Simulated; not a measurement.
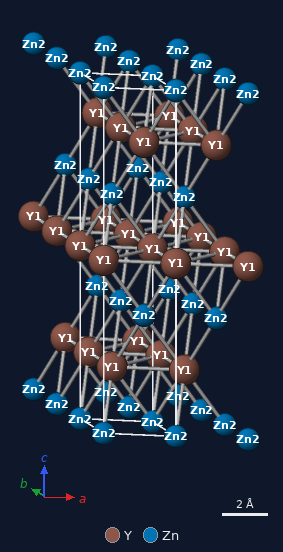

The starting point is a symmetric starting cell of YZn (made from another compound by putting Zn in place of Mg). Style: ball-and-stick. Shown: the conventional cell (3 times the calculation's cell), repeated 2 × 3 × 1 with one cell outlined, slightly off an axis. Lengths and directions refer to the drawn axes.

Level of theory: DFT PBE, scalar-relativistic, plane waves, PAW. Set-up: plane-wave cutoff 420 eV; k-point mesh 15 × 15 × 15; occupations gaussian; smearing width 0.1 eV; no spin polarisation.

Change: All lengths are scaled by +1.4 % (volume +4.3 %), the atoms keeping their fractional coordinates. No relaxation follows. The starting cell wasn't computed here and needn't be at equilibrium, so the pressure needn't be due to the change alone.

The input:
```yaml
crystal:
  lattice:
    - [1.6975940304, 0.9801063704, 5.4277744124]
    - [-1.6975940304, 0.9801063704, 5.4277744124]
    - [0.0, -1.9602127409, 5.4277744124]
  atoms:
    - { symbol: "Y", position: [0.5, 0.5, 0.5] }
    - { symbol: Zn, position: [0.0, 0.0, 0.0] }
basis:
  ecutwfc: 420
kpoints:
  mp_grid: { grid: [15, 15, 15] }
hamiltonian:
  xc: pbe
scf:
  occupations: { method: gaussian, width: 0.1 }
output:
  forces: true
  stress: true
  eigenvalues: true
```

Launched with:
```bash
dft run input.yaml --threads 1 --pin off --max-ram 1331MiB --backend cpu --events-out ev --progress --plain --runs-dir out
```

**What does the calculation give for the changed structure?**

Some distances before and after: Y–Y 3.347 → 3.395 Å, Y–Zn 3.301 → 3.348 Å. The space group stays R-3m (No. 166). The pressure is −3.3 GPa (not all of it need come from the change, since the unchanged cell can be under pressure at this level too). The principal stresses (compression positive) are −10.0 GPa along c and 0.1 GPa across it. All forces vanish by symmetry.

Drawn alike, the variant:

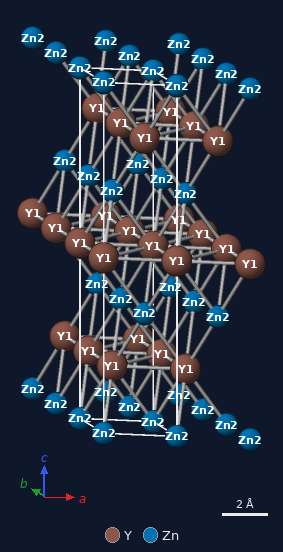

The PBE single point behind this (2 atoms in its input) took 27 s (wall time) on one thread (processor not recorded). The program was a development build.
